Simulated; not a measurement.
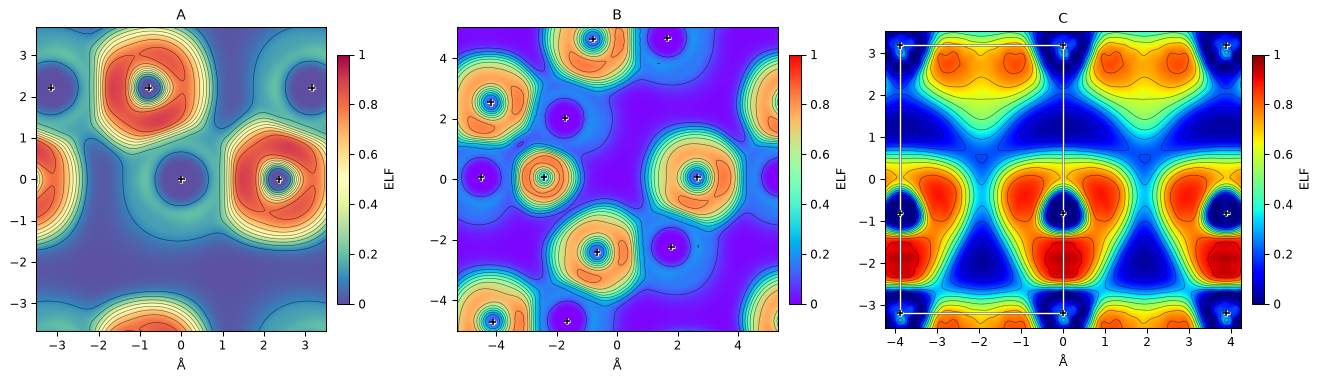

The electron localisation function of 3 systems, each on a plane through atoms (crosses mark nuclei in the plane).

These are results of an electronic-structure code, DFT PBE, scalar-relativistic, plane waves, PAW, not measurements.

System 1: AlP, the (100) plane of the conventional cell. Space group P6₃mc; a cell that goes back to a database of computed crystals (as listed there, or changed since), not necessarily the ambient phase.

```yaml
crystal:
  lattice:
    - [3.88762, 0.00000, 0.00000]
    - [-1.94381, 3.36678, 0.00000]
    - [0.00000, 0.00000, 6.38084]
  atoms:
    - { symbol: Al, position: [0.33333, 0.66667, 0.00005] }
    - { symbol: Al, position: [0.66667, 0.33333, 0.50005] }
    - { symbol: P, position: [0.33333, 0.66667, 0.37495] }
    - { symbol: P, position: [0.66667, 0.33333, 0.87495] }
```

System 2: Zn16Se16O (cell with a defect), the (11̄0) plane of the calculation cell. 

System 3: ZnS, the (110) plane of the conventional cell. Space group P6₃mc; a cell that goes back to a database of computed crystals (as listed there, or changed since), not necessarily the ambient phase.

### Match each panel to its system.

Panel A is system 3, ZnS: the plane holds Zn and S. Zn–S (2.36 Å): the ELF peaks at about 0.90 in the valence shell of S, 0.8 Å from its nucleus, and is about 0.55 at the midpoint. Panel B is system 2, Zn16Se16O: the plane holds Zn, Se and O. Zn–O (2.08 Å): the ELF peaks at about 0.85 in the valence shell of O, 0.6 Å from its nucleus, and is about 0.20 at the midpoint (no shared electron pair shows on this line). Panel C is system 1, AlP: the plane holds Al and P. Al–P (2.39 Å): the ELF peaks at about 0.95 between the atoms: a shared electron pair.

Wall time of the runs: PBE cell relaxation (2 runs, 4 atoms), 10 to 35 s each on 1 to 2 threads; PBE relaxation (33 atoms), 2.4 min on 4 threads. They ran on various Arm Neoverse and Intel Xeon processors. Launch command of the longest: `dft run input.yaml --threads 4 --pin off --max-ram 10240MiB --backend cpu --events-out ev --progress --plain --runs-dir out`. The times give a sense of scale, and aren't a controlled comparison. The hosts were shared, and the program was a development build.
